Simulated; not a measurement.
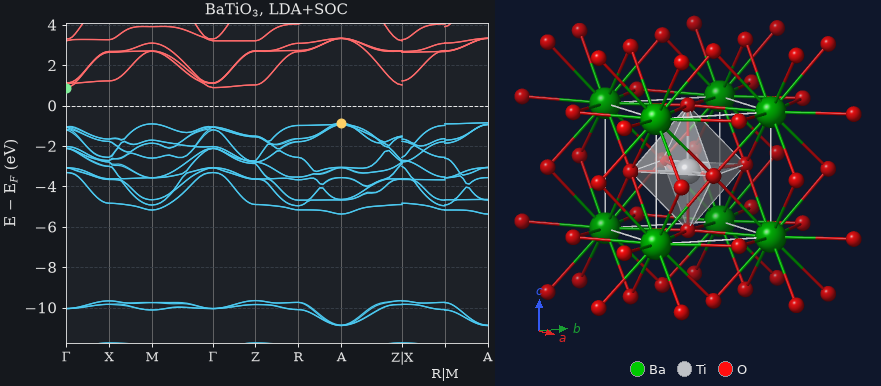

Describe the figure.

Band structure of BaTiO3, space group P4mm, 5 atoms in the cell (a = 4.000 Å, c = 4.018 Å (tetragonal axes)), beside the structure. Level of theory: LDA, built-in PAW, spin-orbit coupling, no magnetisation, 5×5×5 k mesh, 420 eV cutoff. Energies are counted from the Fermi level.

The material is gapped. The gap along this path is 1.75 eV and indirect, from the valence-band top at A to the conduction-band bottom at Γ; the smallest direct gap is 1.95 eV, at Γ. At M the top valence band lies only 0.05 eV lower. The top valence band spans 1.0 eV and the lowest conduction band 2.4 eV. The direct gaps are 4.18 eV at A, 2.88 eV at X and 1.95 eV at Γ.

The PAW data sets were made with another functional. LDA, GGA and most meta-GGA functionals understate gaps. The cell is at −9 GPa in this functional.

Time and hardware: the LDA band structure with spin-orbit coupling behind this (5 atoms in its input) needed 97 s (wall time) on 2 threads of Intel Xeon at 2.5 GHz (Skylake/Cascade Lake), with a peak memory of 0.81 GiB. The host was shared, so the time is rough. The program was a development build.
